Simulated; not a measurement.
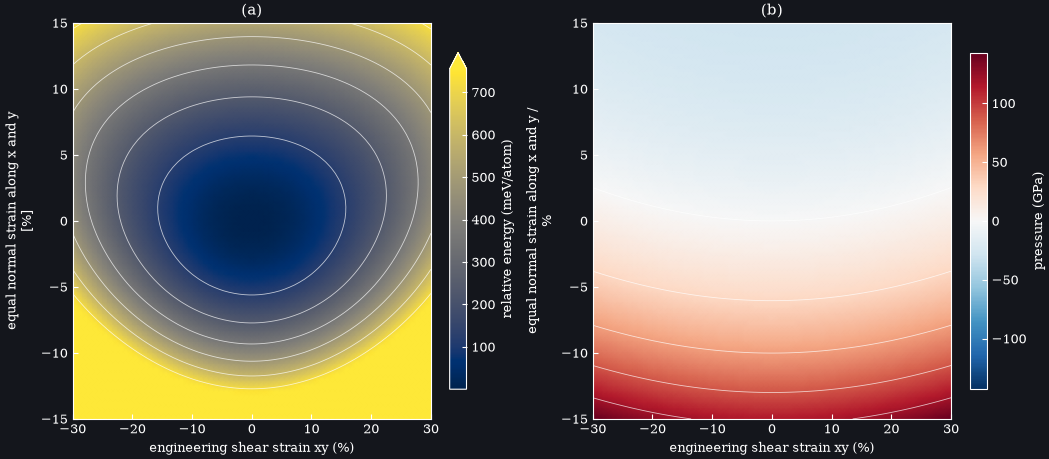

SiO2 (P3_221, No. 154; 9 atoms in the cell). The energy is mapped over two homogeneous strains (x along [1 0 0], y along [1 2 0], z along [0 0 1] of the conventional cell). First axis: engineering shear strain xy. Second axis: equal normal strain along x and y. Nothing is relaxed (fractional coordinates fixed). The grid has 7 × 7 points; 28 points were computed and 21 follow by symmetry. Points are written as (first, second). Energies are in meV/atom, from the lowest grid point. All numbers below come from DFT PBE+D3(BJ), scalar-relativistic, plane waves, PAW. Settings: cutoff 520 eV, k-mesh 6×6×4 in the order of the run's cell vectors, gaussian smearing 0.05 eV, no spin polarisation.

Panel (a) is the energy; panel (b) is the computed pressure, in GPa.

The picture shows a smooth colour map with a few white contour lines, one colour for all values above the top of the scale. Between grid points the surface is interpolated.

Q: How does the pressure vary over the map, and what is it at the lowest grid point?

A: It runs from −29 GPa at (0 %, 15 %) to 143 GPa at (−30 %, −15 %). At the lowest grid point, (0 %, 0 %), it is 0 GPa.

PAW datasets: the set soft_1.

The run behind this (9 atoms in its input) took 16 min on 2 threads of Arm Neoverse N1. Command: `dft run input.yaml --threads 2 --pin off --max-ram 4096MiB --backend cpu --events-out ev --progress --plain --runs-dir out`. The host was shared with other jobs. The program was a development build.
